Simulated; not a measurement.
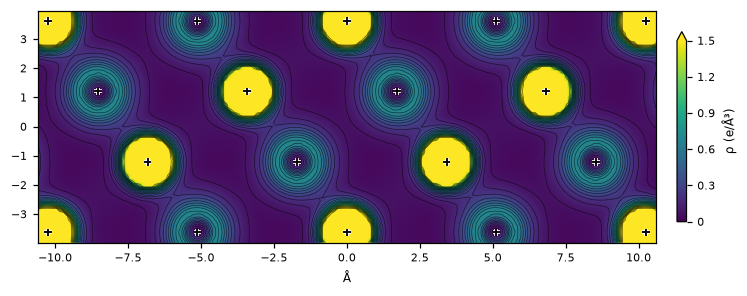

The valence charge density (pseudo) on a plane through atoms (crosses mark nuclei in the plane).

The calculation used DFT, PBE, PAW with the program's default frozen-core files, scalar-relativistic.

Candidates:
A. CoSi, a = 2.78 Å, b = 2.78 Å, c = 5.56 Å, α = 90.00°, β = 90.00°, γ = 90.00°. Space group Pm-3m; a structure from a database of computed crystals, not necessarily the ambient phase; spin-polarised.
B. EuP, a = 4.18 Å, b = 4.18 Å, c = 20.49 Å, α = 90.00°, β = 90.00°, γ = 120.00°. Space group Fm-3m; a structure from a database of computed crystals, not necessarily the ambient phase; no Hubbard U on the f states and no spin–orbit coupling; spin-polarised.
C. CuNi, a = 2.56 Å, b = 2.56 Å, c = 12.61 Å, α = 90.00°, β = 90.00°, γ = 120.00°. Space group R-3m; a structure from a database of computed crystals, not necessarily the ambient phase; computed pressure about −8 GPa in this cell; computed without spin polarisation.

Which candidate gave the map?

Answer. Candidate B: EuP on the (110) plane of the cell of the magnetic structure, which holds Eu and P. Eu–P (2.96 Å): ρ at the midpoint is about 0.22 e/Å³.

Run times: 3 timed runs behind this (inputs of 2 to 4 atoms) took 7.4 to 18 s of wall time each, on 1 to 2 threads of Arm Neoverse V1 or Intel Xeon 6975P-C (Granite Rapids). The hosts were shared, so the times are rough. The program was a development build.
